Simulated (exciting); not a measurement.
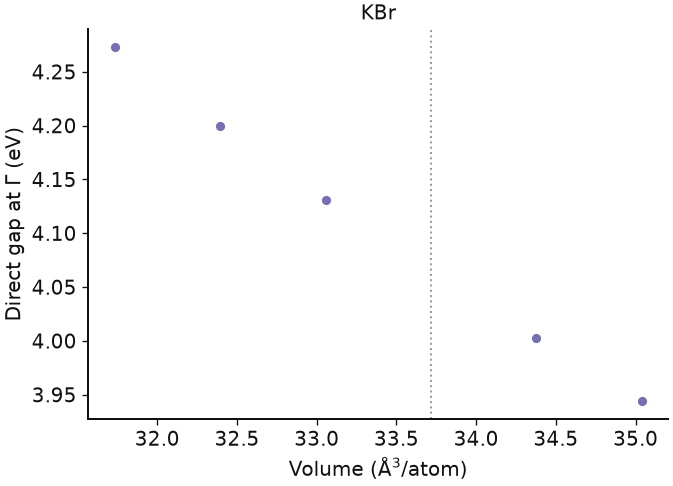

Direct gap at Γ. One run is left out (dotted line).

System: CsCl-type KBr, space group Pm-3m (No. 221), 2 atoms in the cell. The cell is scaled uniformly. exciting; PBE, all-electron LAPW+lo, shipped species files, valence relativity iora*, no spin polarisation, no spin-orbit coupling, 7×7×7 k mesh, Fermi-Dirac smearing of 0.05 eV.

| volume | Γ (eV) |
| --- | --- |
| 31.73 Å³/atom | 4.27 |
| 32.39 Å³/atom | 4.20 |
| 33.06 Å³/atom | 4.13 |
| 34.38 Å³/atom | 4.00 |
| 35.04 Å³/atom | 3.94 |

Q: What does the missing run, at 33.72 Å³/atom, give?

A: A fit through the other points against the logarithm of the volume gives 4.07 eV at Γ (a straight line). The run itself gives 4.06 eV, within 0.01 eV of the estimate.

Q: What is the deformation potential dE/d ln V?

A: A straight line against ln V has a slope of −3.3 eV at Γ.

The smallest gap over all k points computed is 4.03, 3.96, 3.90, 3.83, 3.78 and 3.72 eV in turn; it lies up to 0.25 eV under the lowest value plotted. Spin-orbit coupling is left out, which matters for Br. LDA, GGA and most meta-GGA functionals understate gaps. The usual form of KBr is rocksalt. A mesh with an odd division misses points of the zone boundary, where a smaller gap can lie.

Wall time of the runs with 2 atoms in the input: PBE equation of state (5 runs), 3.6 to 8.8 min each; PBE single point, 6.3 min. They ran on one thread of Arm Neoverse V1. Launch command: `OMP_NUM_THREADS=1 exciting_smp`. Each time covers all that its run computed. The hosts were shared, so the times are rough.
